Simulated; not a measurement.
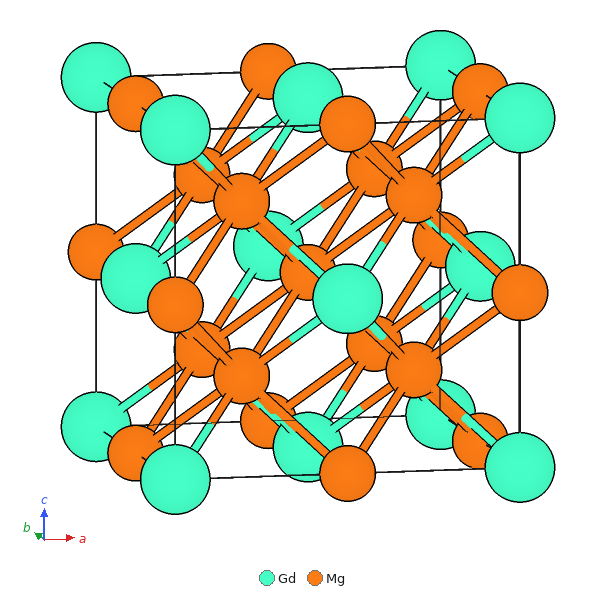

Ball-and-stick representation of a periodic structure, projected slightly off an axis. The outline marks the conventional unit cell. Cell: a = 7.27 Å, b = 7.27 Å, c = 7.27 Å, α = 90.00°, β = 90.00°, γ = 90.00°.

Shown is a structure as deposited in the Crystallography Open Database, scaled to 98.4 % of the listed volume, as it stood before any relaxation. It was the input of a calculation with the program.

**Notes on the structure:**

Chemical formula GdMg3. Space group: Fm-3m (No. 225). Lattice: face-centred cubic. Among the common structure types it is D0₃ (BiF₃ or Fe₃Al type). Cell content: 4 Gd, 12 Mg, that is 4 formula units. Each Gd atom is coordinated by eight Mg in a cubic arrangement at about 3.1 Å. Mg takes two kinds of site: 4b with eight Mg in a cubic arrangement at about 3.1 Å; 8c with four Gd and four Mg in a cubic arrangement (about 3.1 Å to Gd, 3.1 Å to Mg). The bonds build a three-dimensional framework.

Computational set-up: unnamed code, DFT, PAW plane waves, PBE, plane waves to 420 eV, k-points about 0.37 Å⁻¹ apart, Fermi-Dirac smearing of 0.015 eV, collinear spins.

**Which atoms carry magnetic moments in this run, and how do they order?**

The state reached is antiferromagnetic. Sizes: Gd 7.1 μB; net moment 0.0 μB in the run's cell of 8 atoms.

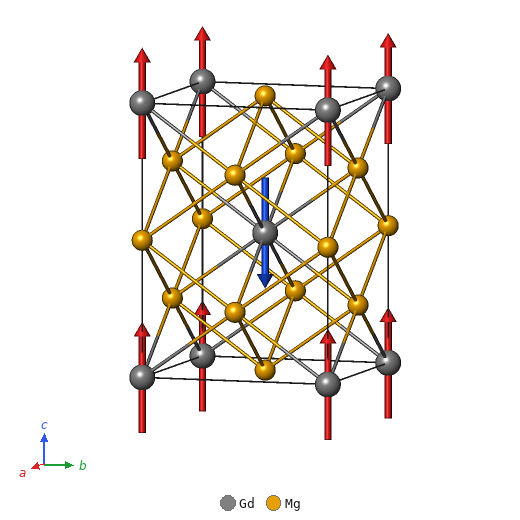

Site moments above 0.25 μB as arrows, small induced ones on non-metal atoms left out (red along the largest or up, blue against, purple across). The run's cell of 8 atoms is drawn in a reduced setting, so axes and origin can differ from the first picture.

**Classify it as metallic or gapped, with the value.**

No gap: in this calculation bands cross the Fermi level.

**What net charge does each kind of atom have (Bader)?**

Gd +0.35 e; Mg -0.58 to +0.81 e.

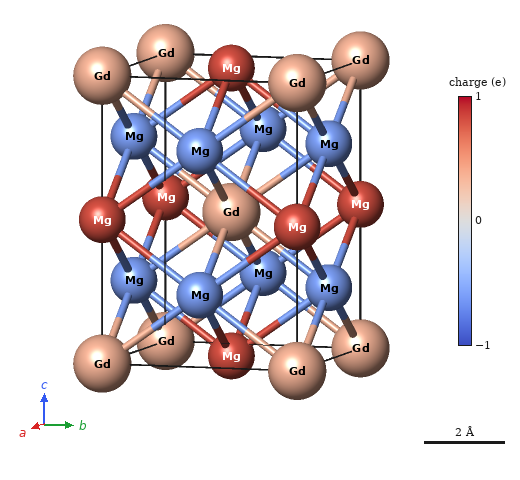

The atoms coloured by those charges. The run's cell of 8 atoms is drawn in a reduced setting, so axes and origin can differ from the first picture.

**Does the calculation find this structure at rest?**

No. The largest force is 0.06 eV/Å, on Mg. The pressure is 1.5 GPa, so the cell would expand.

Time and hardware: the run behind this (8 atoms in its input) took 2.3 min on one thread (processor not recorded). The program was a development build.
